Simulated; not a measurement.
# Ni2SbTe2: energies, forces and stress near the listed structure

How near equilibrium is the listed cell of Ni2SbTe2 at this level of theory?

Computed with an electronic-structure code (DFT PBE+D3(BJ), scalar-relativistic, plane waves, PAW, unless a step's input says otherwise).

### Step 1. The structure to begin with

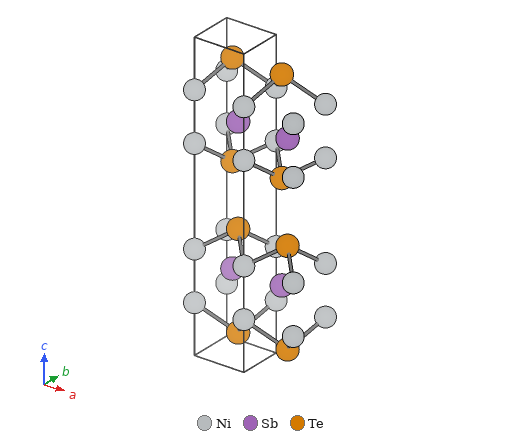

Start, viewed slightly off an axis; nickel light grey, antimony purple, tellurium orange. 2×1×1 cells are drawn. Atoms on the faces are drawn again on the opposite ones.

As a file:

```cif
data_structure
_symmetry_space_group_name_H-M 'P6_3/mmc'
_symmetry_Int_Tables_number 194
_cell_length_a 3.9030
_cell_length_b 3.9030
_cell_length_c 15.6340
_cell_angle_alpha 90.000
_cell_angle_beta 90.000
_cell_angle_gamma 120.000
_cell_volume 206.25
loop_
_atom_site_label
_atom_site_type_symbol
_atom_site_symmetry_multiplicity
_atom_site_Wyckoff_symbol
_atom_site_fract_x
_atom_site_fract_y
_atom_site_fract_z
_atom_site_occupancy
Ni1 Ni 4 e 0.00000 0.00000 0.16580 1
Sb1 Sb 2 c 0.33333 0.66667 0.25000 1
Te1 Te 4 f 0.33333 0.66667 0.58729 1
```

The structure comes from the Crystallography Open Database.

### Step 2. Quick check of gap, pressure and forces

Input file input.yaml:

```yaml
crystal:
  lattice:
    - [3.903, 0.0, 0.0]
    - [-1.9515, 3.380097151, 0.0]
    - [0.0, 0.0, 15.634]
  atoms:
    - { symbol: Ni, position: [0.0, 0.0, 0.1658], spin: 2.0 }
    - { symbol: Ni, position: [0.0, 0.0, 0.6658], spin: 2.0 }
    - { symbol: Ni, position: [0.0, 0.0, 0.3342], spin: 2.0 }
    - { symbol: Ni, position: [0.0, 0.0, 0.8342], spin: 2.0 }
    - { symbol: Sb, position: [0.3333333333, 0.6666666667, 0.25] }
    - { symbol: Sb, position: [0.6666666667, 0.3333333333, 0.75] }
    - { symbol: Te, position: [0.3333333333, 0.6666666667, 0.58729] }
    - { symbol: Te, position: [0.6666666667, 0.3333333333, 0.08729] }
    - { symbol: Te, position: [0.3333333333, 0.6666666667, 0.91271] }
    - { symbol: Te, position: [0.6666666667, 0.3333333333, 0.41271] }
basis:
  ecutwfc: 420
kpoints:
  mp_grid: { grid: [6, 6, 2] }
hamiltonian:
  xc: pbe
  dispersion: d3bj
scf:
  occupations: { method: gaussian, width: 0.1 }
  lower_state_search: "off"
output:
  forces: true
  stress: true
  eigenvalues: true
  populations: true
magnetization:
  spin_polarized: true
```

The run is started by

```sh
$ dft run input.yaml --threads 2 --pin off --max-ram 3584MiB --backend cpu --events-out ev --progress --plain --runs-dir out
```

Log, cut to the lines that bear on the results:

```text
Warning: RAYON_NUM_THREADS=2 ignored (pool sized by the plan → 2); use --threads N
[...]
Pseudopotentials: kind: paw
Pseudopotential: Ni, paw, valence charge 18, recommended cutoff 420 eV (normal), Ni.paw
Pseudopotential: Sb, paw, valence charge 15, recommended cutoff 420 eV (normal), Sb.paw
Pseudopotential: Te, paw, valence charge 16, recommended cutoff 420 eV (normal), Te.paw
Functional definition: PBE
[...]
Crystal: 10 atoms, lattice volume = 206.252 Å³
Basis set: ecut = 420 eV, 4121 PW (Γ), exchange–correlation on 54×54×216 points (8 copies of the dense FFT grid, shifted against one another)
Bands: 105, of which v1, the nominal top of the filled ones, is band 83 counted from 1 (82 counted from 0)
Symmetry: 24 space group operations
Space group: P63/mmc (ITA 194), of the structure as read, at distance tolerance 5.9e-5 Å
Magnetic group: BNS 194.263 (UNI 1493), of the structure as read, at distance tolerance 5.9e-5 Å
k-points: 14 of 72
[...]
Starting moments: Σ|m| = 8 μB on 4 of 10 sites
[...]
SCF iter   1: F=—  HF=-64259.978835 eV  |F-HF|=—  |Δ(HF+E_count)|=         —  Δρ=1.87e-1 (↑3.83e-2 ↓1.87e-1)  dr2=5.69e1  dr2_m=2.31e1  M=0.774 μB ∫|m|=1.365 μB  β_m=0.30  ethr=3.10e-3  ⟨swp⟩=6.1  Hψ=11205  notcnv=0  defer=82
[...]
spin=Collinear: Kerker preconditioning applied to the charge; magnetization (m = ρ↑ − ρ↓) channel mixes plain (no charge-response kernel on spin).
[...]
WARN: the starting moments were not kept: the SCF closed with an absolute magnetisation of 1.5e-5 μB, where they sum to 8 μB in size (4 sites). That is at most 0.1 of that sum. Measured as dr2_m measures the in/out step, that magnetisation stands 8.8e-11 eV from none, at or under the [...]
SCF converged after 14 iterations
Magnetization: 0.0000 μB (83.0000 up, 83.0000 down)
Absolute magnetization: 0.0000 μB (∫|ρ↑−ρ↓|, with the PAW one-centre terms)
Spin contamination: 0.0000 ħ² per cell (⟨S²⟩ above its minimum at these occupations)
[...]
Free energy (F): -64255.275838 eV
[...]
E sigma→0 (E₀):  -64255.261000 eV
Entropy (-TS):   -0.029676 eV (-2.968 meV/atom)
Fermi energy:    13.160586 eV
[...]
--- Forces (eV/Å), atoms counted from 1 ---
  atom   1  Ni     0.00000000     0.00000000    -0.07686467
  atom   2  Ni     0.00000000    -0.00000000    -0.07686467
  atom   3  Ni     0.00000000     0.00000000     0.07686467
  atom   4  Ni     0.00000000    -0.00000000     0.07686467
  atom   5  Sb     0.00000000     0.00000000     0.00000000
  atom   6  Sb     0.00000000    -0.00000000     0.00000000
  atom   7  Te     0.00000000    -0.00000000    -0.02435670
  atom   8  Te     0.00000000     0.00000000    -0.02435670
[...]
--- Stress (GPa, compression-positive) ---
       -1.184090       0.000000       0.000000
       -0.000000      -1.184090       0.000000
        0.000000       0.000000      -1.360636
  P = ⅓ Tr σ = -1.2429 GPa (-12.429 kbar)
--- Band table (eV; the first three rows and the last of 28) ---
[...]
--- Löwdin populations: 10 sites ---
  site symbol       q [e]    m [muB]
     0     Ni     17.6241     0.0000
     1     Ni     17.6241     0.0000
     2     Ni     17.6241     0.0000
     3     Ni     17.6241     0.0000
     4     Sb     15.0429     0.0000
     5     Sb     15.0429     0.0000
     6     Te     16.0742     0.0000
     7     Te     16.0742     0.0000
     8     Te     16.0742     0.0000
     9     Te     16.0742     0.0000
  spilling = 0.006755 (of n_electrons = 166.000000)
```

Wall time 31 s (2 threads of Arm Neoverse V1, shared host); peak memory 0.91 GiB.

By site:

```
atom  Löwdin electrons
 Ni1             17.62
 Ni2             17.62
 Ni3             17.62
 Ni4             17.62
 Sb5             15.04
 Sb6             15.04
 Te7             16.07
 Te8             16.07
 Te9             16.07
Te10             16.07
```

The Löwdin counts miss 1.12 of the 166 electrons, which the atomic orbitals do not span, so they are no charges.

The probe gives pressure -1.2 GPa, largest force 0.08 eV/Å, gap on this mesh none (metal). The gap decides the next run's mesh: 12×12×4 points.

### Step 3. Reference: the cell as listed

Input file input.yaml:

```yaml
crystal:
  lattice:
    - [3.903, 0.0, 0.0]
    - [-1.9515, 3.380097151, 0.0]
    - [0.0, 0.0, 15.634]
  atoms:
    - { symbol: Ni, position: [0.0, 0.0, 0.1658] }
    - { symbol: Ni, position: [0.0, 0.0, 0.6658] }
    - { symbol: Ni, position: [0.0, 0.0, 0.3342] }
    - { symbol: Ni, position: [0.0, 0.0, 0.8342] }
    - { symbol: Sb, position: [0.3333333333, 0.6666666667, 0.25] }
    - { symbol: Sb, position: [0.6666666667, 0.3333333333, 0.75] }
    - { symbol: Te, position: [0.3333333333, 0.6666666667, 0.58729] }
    - { symbol: Te, position: [0.6666666667, 0.3333333333, 0.08729] }
    - { symbol: Te, position: [0.3333333333, 0.6666666667, 0.91271] }
    - { symbol: Te, position: [0.6666666667, 0.3333333333, 0.41271] }
basis:
  ecutwfc: 420
kpoints:
  mp_grid: { grid: [12, 12, 4] }
hamiltonian:
  xc: pbe
  dispersion: d3bj
scf:
  occupations: { method: gaussian, width: 0.1 }
output:
  forces: true
  stress: true
  eigenvalues: true
  populations: true
```

The run is started by

```sh
$ dft run input.yaml --threads 2 --pin off --max-ram 3584MiB --backend cpu --events-out ev --progress --plain --runs-dir out
```

Log, cut to the lines that bear on the results:

```text
Warning: RAYON_NUM_THREADS=2 ignored (pool sized by the plan → 2); use --threads N
[...]
Pseudopotentials: kind: paw
Pseudopotential: Ni, paw, valence charge 18, recommended cutoff 420 eV (normal), Ni.paw
Pseudopotential: Sb, paw, valence charge 15, recommended cutoff 420 eV (normal), Sb.paw
Pseudopotential: Te, paw, valence charge 16, recommended cutoff 420 eV (normal), Te.paw
Functional definition: PBE
[...]
Crystal: 10 atoms, lattice volume = 206.252 Å³
Basis set: ecut = 420 eV, 4121 PW (Γ), exchange–correlation on 54×54×216 points (8 copies of the dense FFT grid, shifted against one another)
Bands: 100, of which v1, the nominal top of the filled ones, is band 83 counted from 1 (82 counted from 0)
Symmetry: 24 space group operations
Space group: P63/mmc (ITA 194), of the structure as read, at distance tolerance 5.9e-5 Å
k-points: 57 of 576
[...]
  atom   2  Ni     0.00000000    -0.00000000    -0.07232930
  atom   3  Ni     0.00000000     0.00000000     0.07232930
  atom   4  Ni     0.00000000    -0.00000000     0.07232930
  atom   5  Sb     0.00000000     0.00000000     0.00000000
  atom   6  Sb     0.00000000    -0.00000000     0.00000000
  atom   7  Te     0.00000000    -0.00000000    -0.00274100
  atom   8  Te    -0.00000000     0.00000000    -0.00274100
[...]
--- Stress (GPa, compression-positive) ---
       -1.080341       0.000000       0.000000
        0.000000      -1.080341       0.000000
        0.000000       0.000000      -1.592555
  P = ⅓ Tr σ = -1.2511 GPa (-12.511 kbar)
--- Band table (eV; the first three rows and the last of 57) ---
[...]
--- Löwdin populations: 10 sites ---
  site symbol       q [e]
     0     Ni     17.6225
     1     Ni     17.6225
     2     Ni     17.6225
     3     Ni     17.6225
     4     Sb     15.0472
     5     Sb     15.0472
     6     Te     16.0733
     7     Te     16.0733
     8     Te     16.0733
     9     Te     16.0733
  spilling = 0.006761 (of n_electrons = 166.000000)
```

Wall time 43 s (2 threads of Arm Neoverse V1, shared host); peak memory 1.1 GiB.

Site by site:

```
atom  Löwdin electrons
 Ni1             17.62
 Ni2             17.62
 Ni3             17.62
 Ni4             17.62
 Sb5             15.05
 Sb6             15.05
 Te7             16.07
 Te8             16.07
 Te9             16.07
Te10             16.07
```

The Löwdin counts miss 1.12 of the 166 electrons, which the atomic orbitals do not span, so they are no charges.

### Step 4. Changing settings: symmetry.detect false, mp_grid.grid [10, 10, 3], occupations.method methfessel_paxton, occupations.width 0.3

Edit input.yaml of step 3 so:

```diff
@@ -16,2 +16,3 @@
     - { symbol: Te, position: [0.6666666667, 0.3333333333, 0.41271] }
+  symmetry: { detect: false }
 basis:
@@ -19,3 +20,3 @@
 kpoints:
-  mp_grid: { grid: [12, 12, 4] }
+  mp_grid: { grid: [10, 10, 3] }
 hamiltonian:
@@ -24,7 +25,6 @@
 scf:
-  occupations: { method: gaussian, width: 0.1 }
+  occupations: { method: methfessel_paxton, width: 0.3 }
 output:
   forces: true
+  eigenvalues: true
   stress: true
-  eigenvalues: true
-  populations: true
```

The run is started by

```sh
$ dft run input.yaml --threads 2 --pin off --max-ram 3584MiB --backend cpu --events-out ev --progress --plain --runs-dir out
```

Log, cut to the lines that bear on the results:

```text
Warning: RAYON_NUM_THREADS=2 ignored (pool sized by the plan → 2); use --threads N
[...]
Pseudopotentials: kind: paw
Pseudopotential: Ni, paw, valence charge 18, recommended cutoff 420 eV (normal), Ni.paw
Pseudopotential: Sb, paw, valence charge 15, recommended cutoff 420 eV (normal), Sb.paw
Pseudopotential: Te, paw, valence charge 16, recommended cutoff 420 eV (normal), Te.paw
Functional definition: PBE
[...]
Crystal: 10 atoms, lattice volume = 206.252 Å³
Basis set: ecut = 420 eV, 4121 PW (Γ), exchange–correlation on 54×54×216 points (8 copies of the dense FFT grid, shifted against one another)
Bands: 100, of which v1, the nominal top of the filled ones, is band 83 counted from 1 (82 counted from 0)
Symmetry: 1 space group operations
k-points: 152 of 300 (time reversal used)
[...]
Free energy (F): -64255.277119 eV
[...]
E sigma→0 (E₀):  -64255.278740 eV
Entropy (-TS):   0.006485 eV (0.648 meV/atom)
Fermi energy:    13.123984 eV
[...]
--- Forces (eV/Å), atoms counted from 1 ---
  atom   1  Ni    -0.00000003     0.00000004    -0.07336420
  atom   2  Ni    -0.00000003    -0.00000003    -0.07336436
  atom   3  Ni    -0.00000003     0.00000005     0.07336295
  atom   4  Ni    -0.00000002    -0.00000003     0.07336413
  atom   5  Sb     0.00000001    -0.00000003     0.00000050
  atom   6  Sb     0.00000000     0.00000002     0.00000002
  atom   7  Te     0.00000000    -0.00000000    -0.00079881
  atom   8  Te    -0.00000000     0.00000000    -0.00079891
[...]
--- Stress (GPa, compression-positive) ---
       -1.108552      -0.000000       0.000000
       -0.000000      -1.108551      -0.000000
        0.000000      -0.000000      -1.560342
  P = ⅓ Tr σ = -1.2591 GPa (-12.591 kbar)
--- Band table (eV; the first three rows and the last of 152) ---
[...]
```

Run time: 2.8 min. Hardware: 2 threads of Arm Neoverse V1, shared host; peak memory 2.1 GiB.

```
    run     ending        energy change  pressure (GPa)  gap (eV)  force (eV/Å)  cycles     time
 step 3  converged                    0            -1.3      0.00          0.07       8     43 s
variant  converged  +0.2 meV/atom (σ→0)            -1.3      0.00          0.07       8  2.8 min
```

Changing the use of symmetry, k-point mesh and smearing leaves the energy as it was (+0.2 meV/atom). Cost: 2.8 min against 43 s.

### Step 5. Results

| step | case | energy (meV/atom) | pressure (GPa) | largest force (eV/Å) | gap on the mesh (eV) |
| --- | --- | --- | --- | --- | --- |
|  | listed cell | 0 | -1.3 | 0.07 | 0.00 |

Energies are counted from the listed cell, with the smearing taken to zero. A gap of 0.00 means none on the mesh at this level.

**Reading.** At the listed geometry the pressure is -1.3 GPa and the largest force 0.07 eV/Å: not this functional's equilibrium.
